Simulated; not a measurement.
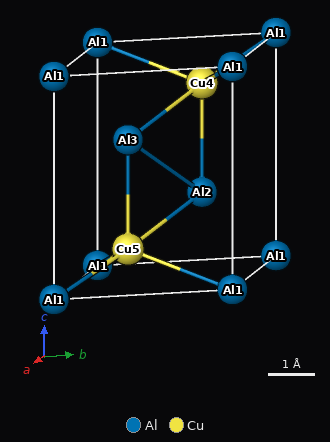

**Figure 1.** The structure (ball-and-stick view of the cell of the calculation, seen slightly off an axis; atoms are numbered from 1 in the order of the input).

**What a change does: single-point calculation on Al$_{3}$Cu$_{2}$**

System: Al$_{3}$Cu$_{2}$ (P-3m1, 5 atoms in the cell).
Method of the first run: DFT r2SCAN, scalar-relativistic, plane waves, PAW, no spin polarisation.

The structure derives from a Materials Project entry. Text and figures count atoms from 1; the logs count them from 0 in places.

Input, the first run:
```yaml
crystal:
  lattice:
    - [4.0919516368, 0.0, 0.0]
    - [-2.0459758184, 3.5437340685, 0.0]
    - [0.0, 0.0, 4.9927787]
  atoms:
    - { symbol: Al, position: [0.0, 0.0, 0.0] }
    - { symbol: Al, position: [0.33333333, 0.66666667, 0.34992535] }
    - { symbol: Al, position: [0.66666667, 0.33333333, 0.65007465] }
    - { symbol: Cu, position: [0.33333333, 0.66666667, 0.83951213] }
    - { symbol: Cu, position: [0.66666667, 0.33333333, 0.16048787] }
basis:
  ecutwfc: 500
kpoints:
  mp_grid: { grid: [6, 6, 4] }
hamiltonian:
  xc: r2scan
scf:
  occupations: { method: gaussian, width: 0.1 }
output:
  forces: true
  stress: true
  eigenvalues: true
```

Command:
```bash
dft run input.yaml --threads 1 --pin off --max-ram 2560MiB --backend cpu --events-out ev --progress --plain --runs-dir out
```

Hardware: 1 thread of AMD EPYC (Zen 5), 128 GiB of memory available, shared host.

Output, shortened to warnings, some set-up lines, iterations and results (the first run):
```
Basis set: ecut = 500 eV, 1861 PW (Γ), exchange–correlation on 120×120×160 points (64 copies of the dense FFT grid, shifted against one another)
Symmetry: 12 space group operations
k-points: 24 of 144
Initial density: superposition of atomic densities (neutral atoms: chi_scale 0, normalization atom), corrected by the library's trained network
[...]
SCF iter   1: F=—  HF=-14884.662374 eV  |F-HF|=—  |Δ(HF+E_count)|=         —  Δρ=2.40e-2  dr2=2.80e-1  dr2_τ=1.84e-2  ethr=1.77e-3  ⟨swp⟩=6.1  Hψ=3116  notcnv=0
SCF iter   2: F=—  HF=-14884.696874 eV  |F-HF|=—  |Δ(HF+E_count)|=   3.45e-2  Δρ=1.63e-2  dr2=9.76e-2  dr2_τ=1.61e-3  ethr=5.96e-4  ⟨swp⟩=2.2  Hψ=1321  notcnv=0  defer=27
SCF iter   3: F=—  HF=-14884.661481 eV  |F-HF|=—  |Δ(HF+E_count)|=   3.54e-2  Δρ=4.72e-3  dr2=1.74e-2  dr2_τ=5.92e-5  ethr=2.08e-4  ⟨swp⟩=2.1  Hψ=1131  notcnv=0  defer=27
SCF iter   4: F=—  HF=-14884.657184 eV  |F-HF|=—  |Δ(HF+E_count)|=   4.30e-3  Δρ=1.14e-3  dr2=8.25e-4  dr2_τ=1.11e-5  ethr=3.70e-5  ⟨swp⟩=1.0  Hψ=889  notcnv=0  defer=27
SCF iter   5: F=—  HF=-14884.657295 eV  |F-HF|=—  |Δ(HF+E_count)|=   1.11e-4  Δρ=5.49e-4  dr2=2.39e-4  dr2_τ=1.38e-6  ethr=1.76e-6  ⟨swp⟩=2.0  Hψ=944  notcnv=0  defer=27
SCF iter   6: F=—  HF=-14884.657241 eV  |F-HF|=—  |Δ(HF+E_count)|=   5.45e-5  Δρ=2.07e-4  dr2=3.03e-5  dr2_τ=1.34e-7  ethr=5.08e-7  ⟨swp⟩=2.2  Hψ=1037  notcnv=0  defer=27
SCF iter   7: F=—  HF=-14884.657232 eV  |F-HF|=—  |Δ(HF+E_count)|=   8.97e-6  Δρ=7.14e-5  dr2=2.44e-6  dr2_τ=6.63e-9  ethr=6.44e-8  ⟨swp⟩=2.2  Hψ=1003  notcnv=0  defer=27
SCF iter   8: F=-14884.657232 eV  HF=-14884.657232 eV  |F-HF|=1.27e-8  |Δ(HF+E_count)|=   8.09e-8  Δρ=7.25e-6  dr2=5.84e-8  dr2_τ=2.97e-10  ethr=2.13e-10  ⟨swp⟩=7.7  Hψ=3335  …
SCF 1 converged in 8 iterations: F = -14884.657232 eV  dr2 = 5.84e-8
SCF converged after 8 iterations
Free energy (F): -14884.657232 eV
Harris-Foulkes:  -14884.657232 eV  (|F-HF|=1.27e-8)
Internal energy: -14884.648165 eV  (E = F + TS)
E sigma→0 (E₀):  -14884.652698 eV
Entropy (-TS):   -0.009067 eV (-1.813 meV/atom)
Fermi energy:    11.302597 eV
--- Per-component energies (eV) ---
  E_band       = -983.361592
  E_kinetic    = 671.261914
  E_local      = -11628.006908  (includes V_loc(G=0)·N_el)
  E_nonlocal   = 806.226483
  E_hartree    = 5232.851385
  E_xc         = -281.027851
  E_vxc        = -348.731491  (∫ρ·V_xc dr)
  E_paw        = -4764.852627  (= ΣΔE_a)
  E_vpaw       = -972.583616  (= ΣTr[D̂ρ^β])
  E_aug_tail   = 0.000286  (compensation charges beyond the density's cutoff)
  E_vtau       = 22.747943  (kinetic-family band-sum trace: ∫τ·v_τ [+ j·A + Jᵃ·Aᵃ] dr)
  E_ewald      = -4920.318308
  E_core_change = -0.782540  (= ΣΔE_core)
  E_smearing   = -0.009067  (= −TS)
  E_closure    = -0.000000  (closes the sum)
  Σ components = -14884.657232   (vs F -14884.657232, Δ=0.00e0)
--- Forces (eV/Å), atoms counted from 1 ---
  atom   1  Al     0.00000000    -0.00000000     0.00000000
  atom   2  Al    -0.00000000    -0.00000000    -0.04771754
  atom   3  Al    -0.00000000     0.00000000     0.04771754
  atom   4  Cu     0.00000000    -0.00000000     0.02069514
  atom   5  Cu     0.00000000     0.00000000    -0.02069514
  max |Σ_I F_I| component: 1.04e-17 eV/Å
--- Stress (GPa, compression-positive) ---
        0.056859       0.000000      -0.000000
        0.000000       0.056859       0.000000
       -0.000000       0.000000       1.135062
  P = ⅓ Tr σ = 0.4163 GPa (4.163 kbar)
```

For the second run the input was changed thus:
```diff
-  mp_grid: { grid: [6, 6, 4] }
+  mp_grid: { grid: [12, 12, 8] }
+  populations: true
```

How does the second run compare with the first run?

The free energy of the second run is 3.5 meV per atom lower, which measures how much it depends on this numerical setting. The largest force goes from 0.048 to 0.017 eV/Å. The SCF takes 9 iterations against 8. The irreducible k-points go from 24 to 131. On the same kind of shared host the second run took about 5 times as long.

Output, shortened to warnings, some set-up lines, iterations and results (the second run):
```
Basis set: ecut = 500 eV, 1861 PW (Γ), exchange–correlation on 120×120×160 points (64 copies of the dense FFT grid, shifted against one another)
Symmetry: 12 space group operations
k-points: 131 of 1152
Initial density: superposition of atomic densities (neutral atoms: chi_scale 0, normalization atom), corrected by the library's trained network
[...]
SCF iter   1: F=—  HF=-14884.683251 eV  |F-HF|=—  |Δ(HF+E_count)|=         —  Δρ=2.44e-2  dr2=2.90e-1  dr2_τ=1.83e-2  ethr=1.77e-3  ⟨swp⟩=6.3  Hψ=17201  notcnv=0
SCF iter   2: F=—  HF=-14884.715938 eV  |F-HF|=—  |Δ(HF+E_count)|=   3.27e-2  Δρ=1.66e-2  dr2=1.01e-1  dr2_τ=1.69e-3  ethr=6.17e-4  ⟨swp⟩=2.1  Hψ=7209  notcnv=0  defer=149
SCF iter   3: F=—  HF=-14884.679235 eV  |F-HF|=—  |Δ(HF+E_count)|=   3.67e-2  Δρ=4.81e-3  dr2=1.77e-2  dr2_τ=5.87e-5  ethr=2.15e-4  ⟨swp⟩=2.1  Hψ=6154  notcnv=0  defer=149
SCF iter   4: F=—  HF=-14884.674771 eV  |F-HF|=—  |Δ(HF+E_count)|=   4.46e-3  Δρ=1.15e-3  dr2=8.62e-4  dr2_τ=1.07e-5  ethr=3.76e-5  ⟨swp⟩=1.1  Hψ=4867  notcnv=0  defer=148
SCF iter   5: F=—  HF=-14884.674891 eV  |F-HF|=—  |Δ(HF+E_count)|=   1.20e-4  Δρ=5.57e-4  dr2=2.51e-4  dr2_τ=1.39e-6  ethr=1.83e-6  ⟨swp⟩=2.0  Hψ=5192  notcnv=0  defer=148
SCF iter   6: F=—  HF=-14884.674828 eV  |F-HF|=—  |Δ(HF+E_count)|=   6.34e-5  Δρ=2.20e-4  dr2=2.99e-5  dr2_τ=1.30e-7  ethr=5.34e-7  ⟨swp⟩=2.5  Hψ=5673  notcnv=0  defer=148
SCF iter   7: F=—  HF=-14884.674824 eV  |F-HF|=—  |Δ(HF+E_count)|=   3.34e-6  Δρ=6.79e-5  dr2=2.12e-6  dr2_τ=7.17e-9  ethr=6.37e-8  ⟨swp⟩=2.4  Hψ=5498  notcnv=0  defer=148
SCF iter   8: F=—  HF=-14884.674824 eV  |F-HF|=—  |Δ(HF+E_count)|=   1.13e-8  Δρ=1.12e-5  dr2=1.52e-7  dr2_τ=6.73e-10  ethr=4.51e-9  ⟨swp⟩=2.5  Hψ=5638  notcnv=0  defer=148
SCF iter   9: F=-14884.674824 eV  HF=-14884.674824 eV  |F-HF|=3.00e-9  |Δ(HF+E_count)|=   1.32e-9  Δρ=2.93e-6  dr2=1.22e-8  dr2_τ=5.13e-11  ethr=2.13e-10  ⟨swp⟩=8.3  Hψ=15508 …
SCF 1 converged in 9 iterations: F = -14884.674824 eV  dr2 = 1.22e-8
SCF converged after 9 iterations
Free energy (F): -14884.674824 eV
Harris-Foulkes:  -14884.674824 eV  (|F-HF|=3.00e-9)
Internal energy: -14884.668874 eV  (E = F + TS)
E sigma→0 (E₀):  -14884.671849 eV
Entropy (-TS):   -0.005950 eV (-1.190 meV/atom)
Fermi energy:    11.320155 eV
--- Per-component energies (eV) ---
  E_band       = -983.208577
  E_kinetic    = 671.266031
  E_local      = -11628.422779  (includes V_loc(G=0)·N_el)
  E_nonlocal   = 806.436251
  E_hartree    = 5233.166165
  E_xc         = -281.008521
  E_vxc        = -348.719193  (∫ρ·V_xc dr)
  E_paw        = -4765.005460  (= ΣΔE_a)
  E_vpaw       = -972.865927  (= ΣTr[D̂ρ^β])
  E_aug_tail   = 0.000286  (compensation charges beyond the density's cutoff)
  E_vtau       = 22.757857  (kinetic-family band-sum trace: ∫τ·v_τ [+ j·A + Jᵃ·Aᵃ] dr)
  E_ewald      = -4920.318308
  E_core_change = -0.782540  (= ΣΔE_core)
  E_smearing   = -0.005950  (= −TS)
  E_closure    = 0.000000  (closes the sum)
  Σ components = -14884.674824   (vs F -14884.674824, Δ=0.00e0)
--- Forces (eV/Å), atoms counted from 1 ---
  atom   1  Al     0.00000000    -0.00000000     0.00000000
  atom   2  Al     0.00000000    -0.00000000     0.00208111
  atom   3  Al     0.00000000     0.00000000    -0.00208111
  atom   4  Cu     0.00000000    -0.00000000     0.01710571
  atom   5  Cu     0.00000000     0.00000000    -0.01710571
  max |Σ_I F_I| component: 1.16e-18 eV/Å
--- Stress (GPa, compression-positive) ---
        0.704330       0.000000      -0.000000
        0.000000       0.704330      -0.000000
       -0.000000       0.000000       0.086592
  P = ⅓ Tr σ = 0.4984 GPa (4.984 kbar)
--- Löwdin populations: 5 sites ---
  site symbol       q [e]
     0     Al      3.4347
     1     Al      3.2951
     2     Al      3.2951
     3     Cu     18.2978
     4     Cu     18.2978
  spilling = 0.008077 (of n_electrons = 47.000000)
```

The two runs side by side:

| quantity | the first run | the second run |
| --- | --- | --- |
| outcome | converged | converged |
| free energy per atom (eV) | −2976.9314 | −2976.9350 |
| energy per atom, smearing taken to zero (eV) | −2976.9305 | −2976.9344 |
| gap on the mesh (eV) | 0.00 | 0.00 |
| pressure (GPa) | 0.42 | 0.50 |
| largest force (eV/Å) | 0.048 | 0.017 |
| SCF iterations | 8 | 9 |
| irreducible k-points | 24 | 131 |
| plane waves at Γ | 1861 | 1861 |
| wall time (shared host) | 2.6 s | 13 s |
